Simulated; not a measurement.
# Run report: PrAg, single-point calculation

PrAg (2 atoms in the cell), computed with DFT, PBE, PAW with the program's default frozen-core files, scalar-relativistic, no spin polarisation.

The structure derives from an entry of the Crystallography Open Database. Its volume is 0.92 times that of the source entry. It belongs to a series of runs on one base structure; here: volume scaled by 0.92, no spin polarisation, PAW files. Figures and captions count atoms from 1; the log counts them from 0 in places.

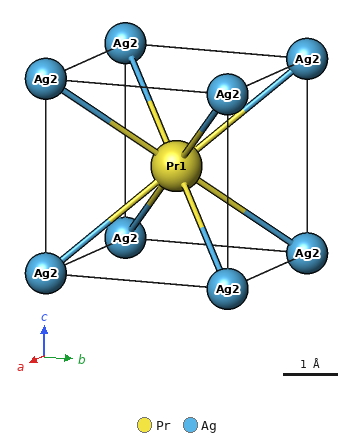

Fig. 1: The structure (ball-and-stick view of the cell of the calculation, seen slightly off an axis; atoms are numbered from 1 in the order of the input). Near neighbours in the crystal (not all of them lie inside the picture): Pr has 8 Ag at 3.18 Å; Ag has 8 Pr at 3.18 Å.

The input
```yaml
crystal:
  lattice:
    - [3.6763857631, 0.0, 0.0]
    - [0.0, 3.6763857631, 0.0]
    - [0.0, 0.0, 3.6763857631]
  atoms:
    - { symbol: Pr, position: [0.5, 0.5, 0.5] }
    - { symbol: Ag, position: [0.0, 0.0, 0.0] }
kpoints:
  mp_grid: { grid: [9, 9, 9] }
scf:
  occupations: { method: fermi_dirac, width: 0.03 }
hamiltonian:
  xc: pbe
  pseudopotentials: { kind: paw }
output:
  forces: true
  stress: true
  eigenvalues: true
  write_density: true
  write_potential: true
  elf: true
  volumetric_format: npy
```

Hardware: 1 thread of Arm Neoverse V1, 24 GiB of memory available, shared host.

Run as:
```bash
dft run input.yaml --threads 1 --pin off --max-ram 3072MiB --backend cpu --events-out ev --progress --plain --runs-dir out
```

Output
```
band count auto-derived: 25 (N_el = 32.0; filled up to band 16; 20 by the electrons, moments and atoms)
Engine: dft, aarch64-unknown-linux-gnu
Pseudopotentials: kind: paw
Pseudopotential: Pr, paw, valence charge 13, recommended cutoff 420 eV (normal), Pr.paw
Pseudopotential: Ag, paw, valence charge 19, recommended cutoff 420 eV (normal), Ag.paw
Functional definition: PBE
  parameter kappa = 0.804
  parameter beta = 0.06672455060314922
  exchange = pbe_x(kappa = kappa, mu = beta*pi^2/3)
  correlation = pbe_c(beta = beta)
Crystal: 2 atoms, lattice volume = 49.689 Å³
Basis set: ecut = 420 eV, 949 PW (Γ), exchange–correlation on 50×50×50 points (8 copies of the dense FFT grid, shifted against one another)
Bands: 25, of which v1, the nominal top of the filled ones, is band 16 counted from 1 (15 counted from 0)
Symmetry: 48 space group operations
Space group: Pm-3m (ITA 221), of the structure as read, at distance tolerance 3.7e-5 Å
k-points: 35 of 729
Non-local potential: Pr, projectors of the file, l = 0: 3, l = 1: 2, l = 2: 2, l = 3: 3
Non-local potential: Ag, projectors of the file, l = 0: 3, l = 1: 2, l = 2: 2, l = 3: 1
PAW form: soft (Blöchl's): semilocal exchange-correlation on the pseudo side does not see the compensation charge
PAW one-centre angular grid: Pr, 590 points (default); XC on 64 Gauss nodes
PAW one-centre angular grid: Ag, 590 points (default); XC on 64 Gauss nodes
Initial density: superposition of atomic densities (neutral atoms: chi_scale 0, normalization atom), corrected by the library's trained network
Initial wavefunctions: pseudopotential atomic-orbital guess
Functional: x = pbe(κ = 0.804, μ = 0.2195149727645171), c = pbe(β = 0.06672455060314922)
SCF iter   1: F=—  HF=-14524.661390 eV  |F-HF|=—  |Δ(HF+E_count)|=         —  Δρ=8.21e-3  dr2=3.51e-2  ethr=1.77e-3  ⟨swp⟩=4.9  Hψ=3319  notcnv=0
preconditioner: auto → Kerker (q_TF=auto, 2.535 Å⁻¹)  [metal: Δε(μ)=0.002 eV  Ē_g=8.459 eV  σ=0.030 eV  W_gap=0.02  n_scr=18 (ndim 8)  ℏωp=24.7 eV  f_vac=0.000  D(μ)=21.57/eV (n_scr^D=586)]
SCF iter   2: F=—  HF=-14524.661049 eV  |F-HF|=—  |Δ(HF+E_count)|=   3.41e-4  Δρ=4.47e-3  dr2=1.18e-2  ethr=1.10e-4  ⟨swp⟩=1.4  Hψ=1171  notcnv=0
SCF iter   3: F=—  HF=-14524.661054 eV  |F-HF|=—  |Δ(HF+E_count)|=   5.50e-6  Δρ=7.13e-4  dr2=2.08e-4  ethr=3.68e-5  ⟨swp⟩=1.0  Hψ=875  notcnv=0
SCF iter   4: F=—  HF=-14524.661135 eV  |F-HF|=—  |Δ(HF+E_count)|=   8.11e-5  Δρ=4.80e-4  dr2=5.58e-5  ethr=6.50e-7  ⟨swp⟩=2.8  Hψ=1370  notcnv=0
SCF iter   5: F=—  HF=-14524.661156 eV  |F-HF|=—  |Δ(HF+E_count)|=   2.06e-5  Δρ=2.11e-4  dr2=2.23e-5  ethr=1.74e-7  ⟨swp⟩=2.4  Hψ=1224  notcnv=0
SCF iter   6: F=—  HF=-14524.661158 eV  |F-HF|=—  |Δ(HF+E_count)|=   1.96e-6  Δρ=1.06e-4  dr2=6.89e-6  ethr=6.97e-8  ⟨swp⟩=2.0  Hψ=1222  notcnv=0
SCF iter   7: F=—  HF=-14524.661158 eV  |F-HF|=—  |Δ(HF+E_count)|=   5.23e-7  Δρ=2.16e-5  dr2=2.28e-7  ethr=2.15e-8  ⟨swp⟩=1.1  Hψ=878  notcnv=0
SCF iter   8: F=-14524.661158 eV  HF=-14524.661158 eV  |F-HF|=3.76e-8  |Δ(HF+E_count)|=   7.06e-8  Δρ=1.14e-5  dr2=5.99e-8  ethr=3.13e-10  ⟨swp⟩=7.8  Hψ=5133  notcnv=0
SCF 1 converged in 8 iterations: F = -14524.661158 eV  dr2 = 5.99e-8
  greatest PAW one-centre occupation: 1.001 electrons in one spin orbital (limit 2), on the Ag atom at site 1 (counted from 0), in its partial waves of l = 0
```

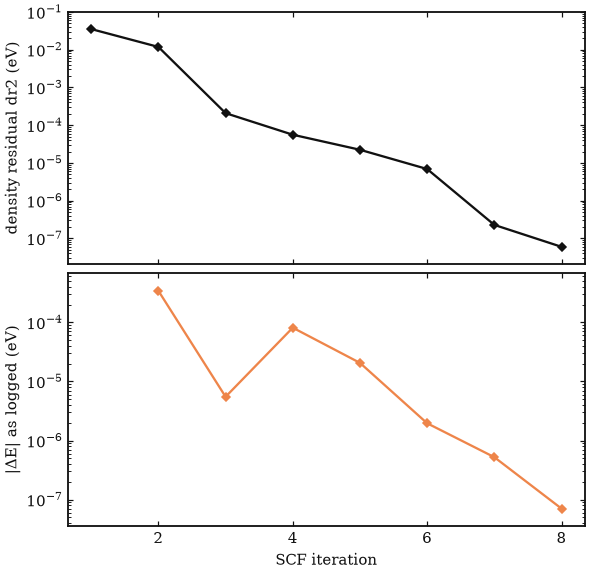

Fig. 2: Convergence of the self-consistent field: density residual dr2 and size of the energy change against the SCF iteration. The residual falls at every step.

```
SCF converged after 8 iterations
Free energy (F): -14524.661158 eV
Harris-Foulkes:  -14524.661158 eV  (|F-HF|=3.76e-8)
Internal energy: -14524.593956 eV  (E = F + TS)
E sigma→0 (E₀):  -14524.627557 eV
Entropy (-TS):   -0.067203 eV (-33.601 meV/atom)
Fermi energy:    14.652030 eV
--- Per-component energies (eV) ---
  E_band       = -289.907142
  E_kinetic    = 871.373549
  E_local      = -3315.015029  (includes V_loc(G=0)·N_el)
  E_nonlocal   = 140.055662
  E_hartree    = 1452.172542
  E_xc         = -409.210169
  E_vxc        = -481.216847  (∫ρ·V_xc dr)
  E_paw        = -9543.165347  (= ΣΔE_a)
  E_vpaw       = -409.454941  (= ΣTr[D̂ρ^β])
  E_aug_tail   = 0.000306  (compensation charges beyond the density's cutoff)
  E_ewald      = -3720.805470
  E_smearing   = -0.067203  (= −TS)
  E_closure    = 0.000000  (closes the sum)
  Σ components = -14524.661158   (vs F -14524.661158, Δ=0.00e0)
--- Forces (eV/Å), atoms counted from 1 ---
  atom   1  Pr     0.00000000    -0.00000000    -0.00000000
  atom   2  Ag    -0.00000000     0.00000000     0.00000000
  max |Σ_I F_I| component: 9.86e-30 eV/Å
--- Stress (GPa, compression-positive) ---
        1.041105      -0.000000       0.000000
       -0.000000       1.041105       0.000000
        0.000000       0.000000       1.041105
  P = ⅓ Tr σ = 1.0411 GPa (10.411 kbar)
--- Band table (eV; the first three rows and the last of 35) ---
  k-point 0: bands = ["-77.8705", "-41.3206", "-41.3206", "-41.3206", "-21.4580", "-3.2156", "-3.2156", "-3.2156", "9.0547", "9.1503", "9.1503", "9.8942", "9.8942", "9.8942", "14.7033", "14.7033", "14.7033", "14.7499", "14.7499", "14.7499", "14.8856", "15.0167", "15.0167", "19.5268", "19.5268"]
  k-point 1: bands = ["-77.8705", "-41.3211", "-41.3206", "-41.3206", "-21.4516", "-3.3072", "-3.2096", "-3.2096", "9.1795", "9.2363", "9.2726", "9.8882", "9.8882", "9.9005", "14.7010", "14.7011", "14.7168", "14.7168", "14.7622", "14.7622", "14.8922", "14.9795", "15.1125", "18.7353", "18.7353"]
  k-point 2: bands = ["-77.8704", "-41.3222", "-41.3205", "-41.3205", "-21.4353", "-3.5302", "-3.1943", "-3.1943", "9.2555", "9.4532", "9.8749", "9.8749", "9.8754", "9.9165", "14.6159", "14.6944", "14.7513", "14.7513", "14.8012", "14.8012", "14.8828", "14.9094", "15.1211", "17.6246", "17.6246"]
  k-point 34: bands = ["-77.8702", "-41.3237", "-41.3236", "-41.3236", "-21.3063", "-3.7221", "-3.7221", "-3.7221", "9.7112", "9.7695", "9.7695", "10.2848", "10.2848", "12.7448", "13.0950", "13.0950", "14.2919", "14.7454", "14.7454", "14.7502", "14.8816", "14.8992", "14.8992", "17.6798", "20.3691"]
```

File rho_z.tsv
```
# z_ang	rho[e/angstrom^3]
# format = dft-planar-average/11
# lattice	3.676385763	0.000000000	0.000000000
# lattice	0.000000000	3.676385763	0.000000000
# lattice	0.000000000	0.000000000	3.676385763
# sites	2
# site	59	1.838192882	1.838192882	1.838192882
# site	47	0.000000000	0.000000000	0.000000000
0.000000	1.451405e0
0.147055	1.349670e0
0.294111	1.090270e0
0.441166	7.770503e-1
0.588222	5.103904e-1
0.735277	3.470991e-1
0.882333	2.938436e-1
1.029388	3.225577e-1
1.176443	3.978811e-1
1.323499	4.856814e-1
1.470554	5.542441e-1
1.617610	5.912639e-1
1.764665	6.043625e-1
1.911721	6.043625e-1
2.058776	5.912639e-1
2.205831	5.542441e-1
2.352887	4.856814e-1
2.499942	3.978811e-1
2.646998	3.225577e-1
2.794053	2.938436e-1
2.941109	3.470991e-1
3.088164	5.103904e-1
3.235219	7.770503e-1
3.382275	1.090270e0
3.529330	1.349670e0
```

File v_z.tsv
```
# z_ang	v_es[eV]	v_tot[eV]
# format = dft-planar-average/11
# xc	pbe
# density_cutoff_ev	1680
# datasets	Pr=:simpson_from_first_knot:soft	Ag=:simpson_from_first_knot:soft
# lattice	3.676385763	0.000000000	0.000000000
# lattice	0.000000000	3.676385763	0.000000000
# lattice	0.000000000	0.000000000	3.676385763
# sites	2
# site	59	1.838192882	1.838192882	1.838192882
# site	47	0.000000000	0.000000000	0.000000000
0.000000	8.561493e0	-3.087360e0
0.147055	8.710427e0	-2.823397e0
0.294111	9.143240e0	-2.071144e0
0.441166	9.775665e0	-1.020504e0
0.588222	1.044759e1	5.342038e-2
0.735277	1.090291e1	8.011535e-1
0.882333	1.081500e1	8.026141e-1
1.029388	9.791624e0	-3.716232e-1
1.176443	7.990980e0	-2.522670e0
1.323499	6.134564e0	-4.810620e0
1.470554	4.702911e0	-6.623567e0
1.617610	3.860744e0	-7.731048e0
1.764665	3.520151e0	-8.201726e0
1.911721	3.520151e0	-8.201726e0
2.058776	3.860744e0	-7.731048e0
2.205831	4.702911e0	-6.623567e0
2.352887	6.134564e0	-4.810620e0
2.499942	7.990980e0	-2.522670e0
2.646998	9.791624e0	-3.716232e-1
2.794053	1.081500e1	8.026141e-1
2.941109	1.090291e1	8.011535e-1
3.088164	1.044759e1	5.342038e-2
3.235219	9.775665e0	-1.020504e0
3.382275	9.143240e0	-2.071144e0
3.529330	8.710427e0	-2.823397e0
```

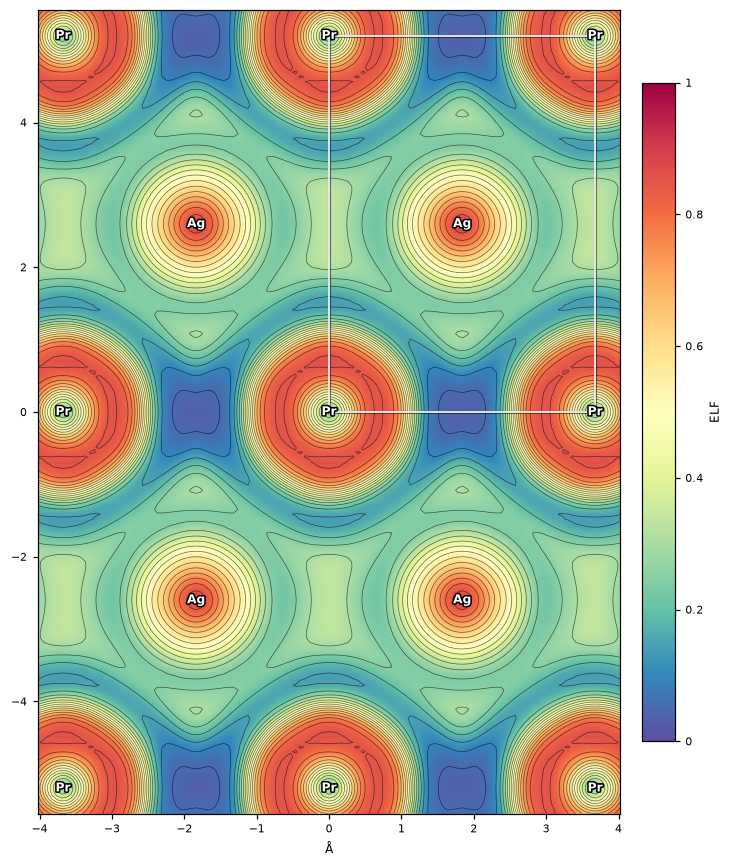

Fig. 3: ELF on the (011̄) plane of the conventional cell. Pr–Ag (3.18 Å): the ELF is about 0.20 at the midpoint (no shared electron pair). The strong features right at Pr and Ag lie inside the PAW spheres (semicore, d or f shells) and say nothing about bonding. Core electrons are frozen (PAW), so the fields are smoothed inside the atomic spheres.

Summary

```csv
quantity,value
outcome,converged
space group (tolerance 0.01 Å),Pm-3m (221)
electrons treated,32
free energy,−14524.6612 eV
Fermi energy,14.652 eV
pressure,1.04 GPa
largest force (length of the vector),under 0.001 eV/Å
wall time,3.5 s
peak memory,0.34 GiB
```

Notes

The f shell of Pr is treated without spin polarisation, U or localised f states, so volume, moduli and energies can differ much from those of the real material.
